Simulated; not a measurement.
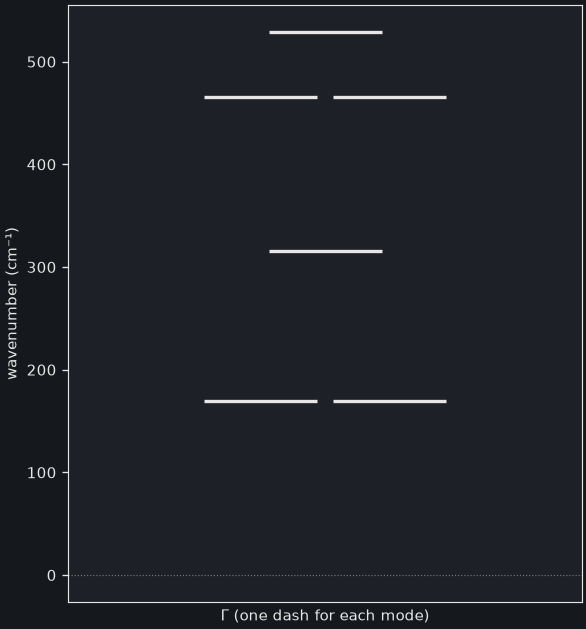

Calculation: harmonic phonon frequencies at the zone centre with atoms at rest in the given cell, without the long-range term of polar modes, the three translations left out, imaginary frequencies are negative; plane waves with PAW datasets, Γ-centred k mesh. Level: PBEsol, no spin polarisation.

```
       setting            value
   wave cutoff           420 eV
        k mesh         18×18×10
   occupations      Fermi–Dirac
smearing width          0.15 eV
      pressure            6 GPa
 phonon method  linear response
```

Structure:
```
Ti O
1.0
     2.92292    0.00000    0.00000
    -1.46146    2.53132    0.00000
     0.00000    0.00000    4.69038
Ti O
2 1
Direct
  0.66667 0.33333 0.26338
  0.33333 0.66667 0.73662
  0.00000 0.00000 0.00000
```

Zone-centre optical phonon frequencies (the three acoustic modes are left out) for Ti₂O, space group P-3m1 (No. 164).

No frequency is imaginary, so the structure is stable to these displacements (zone-boundary modes weren't tested here). The highest mode lies at 529.3 cm⁻¹. The optical modes lie at 169.2 (×2), 315.6, 466.0 (×2), 529.3 cm⁻¹.

Limits of the calculation: metal sensitive to the k mesh; no spin polarisation, a magnetic state may lie lower.

The PBEsol phonon run behind this needed 5.2 min of wall time on one thread of Arm Neoverse V2, with a peak memory of 2 GiB. The command was `dft run input.yaml --threads 1 --pin off --max-ram 3072MiB --backend cpu --events-out ev --progress --plain --runs-dir out`. The host was shared, and the program was a development build.
